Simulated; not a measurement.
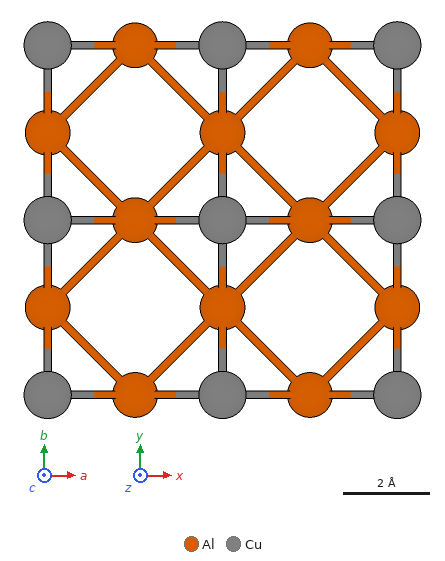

A scan of solid Al₂Cu (P4/mmm): the cell is strained equally along x and y and separately along z, with the atoms kept at their fractional coordinates. x, y and z are the Cartesian axes of the input. The picture shows the reference cell. Style: ball-and-stick. Shown: the cell of the calculation, repeated 2 × 2 × 2 with one cell outlined, along the c axis.

These are results of DFT PBEsol, scalar-relativistic, plane waves, PAW, not measurements. Settings: plane-wave cutoff 420 eV; k-point mesh 12 × 12 × 16; occupations gaussian; smearing width 0.15 eV; no spin polarisation. Energies (free energies at the smearing named) are counted from the relaxed crystal.

The input:
```yaml
crystal:
  lattice:
    - [4.0841721965, 0.0, 0.0]
    - [0.0, 4.0841721965, 0.0]
    - [0.0, 0.0, 2.8463947513]
  atoms:
    - { symbol: Al, position: [0.5, 0.0, 0.5] }
    - { symbol: Al, position: [0.0, 0.5, 0.5] }
    - { symbol: Cu, position: [0.0, 0.0, 0.0] }
basis:
  ecutwfc: 420
kpoints:
  mp_grid: { grid: [12, 12, 16] }
hamiltonian:
  xc: pbesol
scf:
  occupations: { method: gaussian, width: 0.15 }
output:
  forces: true
  stress: true
  eigenvalues: true
  write_density: true
  write_potential: true
  elf: true
  volumetric_format: npy
```

Launched with:
```bash
dft run input.yaml --threads 2 --pin off --max-ram 5120MiB --backend cpu --events-out ev --progress --plain --runs-dir out
```

What energies does the calculation give on a grid with rows −0.030, −0.015, 0.000, 0.015, 0.030 and columns −0.030, −0.015, 0.000, 0.015, 0.030 (strain along x and y; strain along z)?

Answer. Rows: strain along x and y; columns: strain along z; values in meV/atom.

```
        −0.030  −0.015  0.000  0.015  0.030
−0.030    44.8    32.3   24.2   19.8   18.5
−0.015    19.8    10.7    6.3    5.5    7.8
 0.000     7.5     1.5    0.0    2.4    7.8
 0.015     5.8     2.8    4.1    9.2   17.4
 0.030    12.8    13.0   16.9   24.4   35.0
```

In pairs of (strain along x and y; strain along z): the lowest computed point lies at (0.000, 0.000) (0.0 meV/atom), the highest at (−0.030, −0.030) (44.8 meV/atom). The valley is tilted: raising the in-plane strain is made harder by raising the strain along z. Over the ranges scanned the energy rises more along the first axis, the in-plane strain. The pressure runs from −7.1 GPa at (0.030, 0.030) to 11.2 GPa at (−0.030, −0.030).

As a map, interpolated between the computed points (dots):

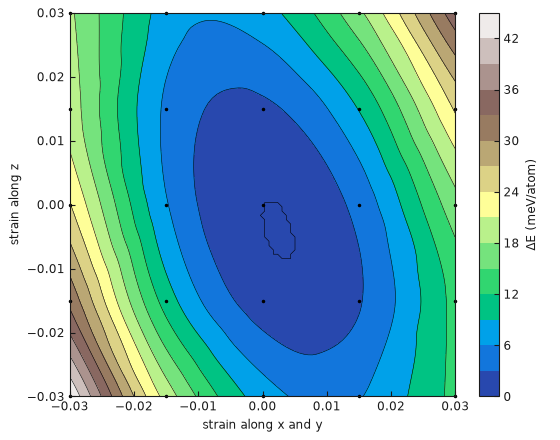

Cost: 23 of the runs behind this (PBEsol single point; inputs of 3 atoms) took 6.2 to 8.7 s of wall time each (median 6.4 s), on 2 threads of Arm Neoverse V1. The hosts were shared, and the program was a development build.
